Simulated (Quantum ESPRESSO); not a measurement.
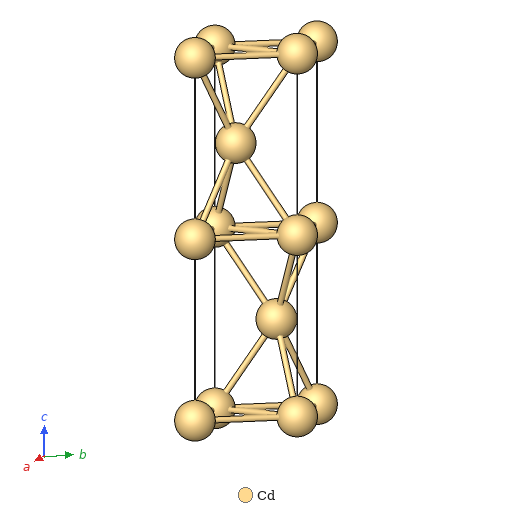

System: Cd, space group P6_3/mmc (No. 194). The picture shows the conventional cell.

Input file:
```
&CONTROL
  calculation = 'scf'
  prefix = 'pwscf'
  outdir = './tmp'
  pseudo_dir = './pseudo'
  tprnfor = .true.
  tstress = .true.
  disk_io = 'nowf'
/
&SYSTEM
  ibrav = 0
  nat = 4
  ntyp = 1
  ecutwfc = 60
  ecutrho = 480
  nbnd = 33
  occupations = 'smearing'
  smearing = 'fd'
  degauss = 0.00367493
/
&ELECTRONS
  conv_thr = 8d-10
  electron_maxstep = 120
  mixing_beta = 0.5
/
ATOMIC_SPECIES
Cd   112.4140 Cd.pbe-dn-rrkjus_psl.0.3.1.UPF
CELL_PARAMETERS angstrom
   3.0930676374    0.0000000000    0.0000000000
  -1.5465338187    2.6786751496    0.0000000000
   0.0000000000    0.0000000000   10.4307369600
ATOMIC_POSITIONS crystal
Cd     0.6666666667    0.3333333333    0.7500000000
Cd     0.0000000000    0.0000000000    0.5000000000
Cd     0.3333333333    0.6666666667    0.2500000000
Cd     0.0000000000    0.0000000000    0.0000000000
K_POINTS automatic
10 10 3 0 0 0
```

Run as:
```bash
OMP_NUM_THREADS=1 mpirun -n 2 pw.x -nk 2 -in pw.in > pw.out
```

Calculation (Quantum ESPRESSO 7.5): plane-wave DFT, no spin polarisation; energies at scaled volumes of the given cell, shape and fractions fixed, counted from the fit's minimum, third-order Birch-Murnaghan fit. Level: PBE.

- k mesh: 10×10×3
- occupations: Fermi–Dirac
- smearing width: 0.05 eV
- potentials: SSSP 1.3 efficiency PBE
- wave cutoff: 816.3 eV
- density cutoff: 6531 eV

Predict the energy and pressure against volume. The volume takes the values 20.31, 20.74, 21.17, 21.61, 22.04, 22.47, 22.90 Å³/atom.

A third-order Birch–Murnaghan fit gives V0 = 22.78 Å³/atom, B0 = 42.8 GPa and B′ = 5.8. The energy falls from 46.59 meV/atom at volume 20.31 Å³/atom to 0.08 meV/atom at 22.90 Å³/atom. The pressure falls from 6.73 GPa at volume 20.31 Å³/atom to −0.32 GPa at 22.90 Å³/atom, and changes sign near 22.74 Å³/atom.

```
volume (Å³/atom)  energy (meV/atom)  pressure (GPa)
           20.31              46.59            6.73
           20.74              30.27            5.14
           21.17              17.96            3.74
           21.61               9.19            2.53
           22.04               3.52            1.45
           22.47               0.60            0.51
           22.90               0.08           -0.32
```

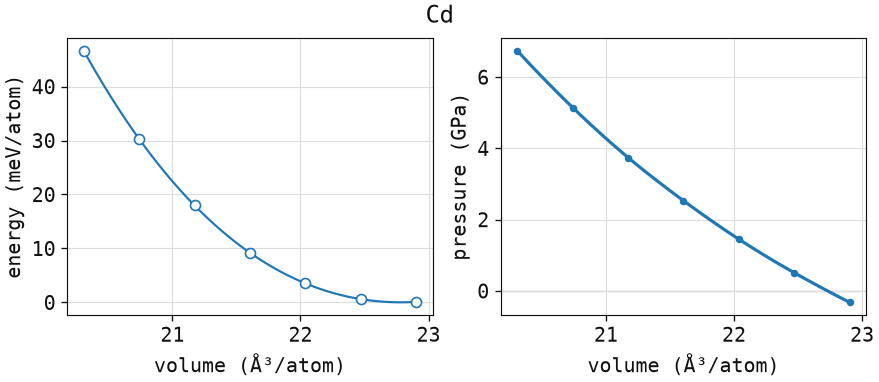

Limits of the calculation: the atomic fractions, and in a volume scan the shape, are frozen while scaling, which makes layered, chain and framework solids too stiff.

Timing: the PBE equation of state behind this (4 atoms in its input) took 7.1 min of wall time on 2 MPI ranks of Arm Neoverse V1. The host was shared with other jobs.
